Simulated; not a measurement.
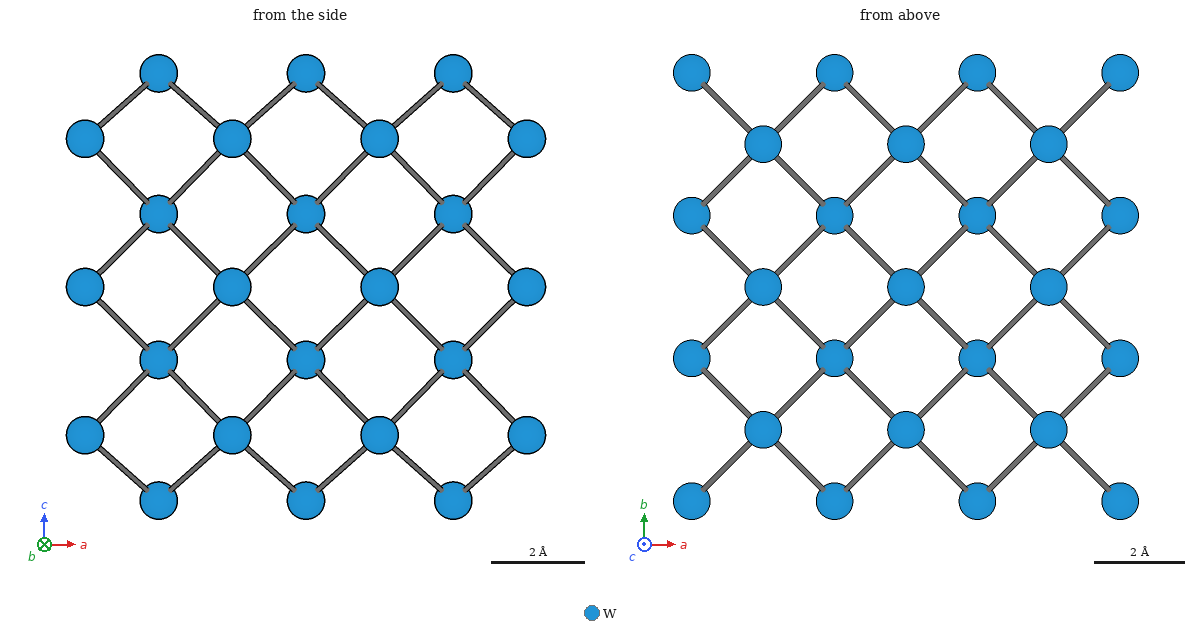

A ball-and-stick picture of a periodic slab, seen from the side and from above. The surface normal points up in side views; the vacuum is left out. 3×3 cells are drawn in the plane, with atoms at the edges repeated.

The cell holds 7 W. The slab was cut from bulk W (Im-3m).

Question: Give the thickness from the bottom atom to the top atom.

Answer: About 9 Å from the lowest to the highest atom.

Question: Count the planes and say what each contains, starting at the top.

Answer: Seven planes: W / W / W / W / W / W / W.

Question: Along which plane was the crystal cut?

Answer: (1 0 0).

Electronic-structure method: DFT PBE, scalar-relativistic, plane waves, PAW. Parameters: 420 eV cutoff, an 11×11×1 k-point grid, Gaussian smearing of 0.1 eV, no spin polarisation.

Question: What work functions does the calculation give?

Answer: 4.11 eV on both faces.

It goes back to a structure based on an entry of the Crystallography Open Database, from which, or from its relaxed cell, a slab was cut. The atoms were relaxed in a fixed cell with DFT PBE, scalar-relativistic, plane waves, PAW.

Timing: the PBE relaxation behind this (7 atoms in its input) took 3.8 min on one thread of virtual AMD Turin (Zen 5), with a peak memory of 0.61 GiB. Launch command: `dft run input.yaml --threads 1 --pin off --max-ram 2560MiB --backend cpu --events-out ev --progress --plain --runs-dir out`. The host was shared with other jobs. The program was a development build.
